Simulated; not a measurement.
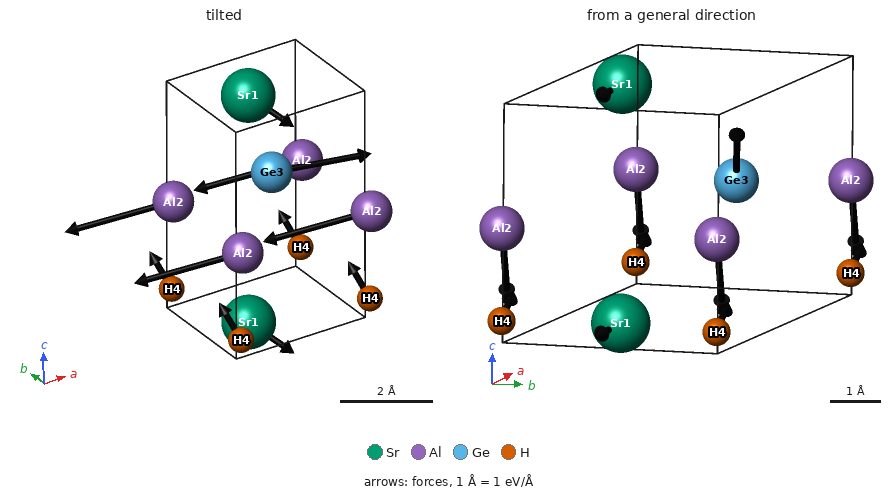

Drawn in the spheres-only manner and seen slightly off an axis and from a general direction. The parallelepiped is the cell (the run's own, in a reduced setting). The arrows are the computed forces on the atoms.

System: SrAlGeH. Level of theory and settings: unnamed code, DFT PBEsol, scalar-relativistic, plane waves, PAW, a basis cut at 420 eV, k-points about 0.18 Å⁻¹ apart, Gaussian smearing of 0.05 eV, no spin polarisation.

Question: Judging by the arrows, is the geometry relaxed?

Answer: No. The atoms still feel forces of up to about 2.1 eV/Å, far above a usual threshold of 0.01 to 0.03 eV/Å.

Question: Give the mean magnitude of the force by element.

Answer: Mean magnitudes: about Sr 0.66 eV/Å, Al 2.1 eV/Å, Ge 1.8 eV/Å, H 0.69 eV/Å.

The structure was taken from a structure listed in the Materials Project. The cell was then strained or its atoms displaced on purpose. The program was used for an electronic-structure calculation on it.

Run time: the PBEsol single point behind this (4 atoms in its input) took 2.4 min (wall time) on one thread (processor not recorded). The command was `dft run input.yaml --threads 1 --pin off --max-ram 1331MiB --backend cpu --events-out ev --progress --plain --runs-dir out`. The program was a development build.
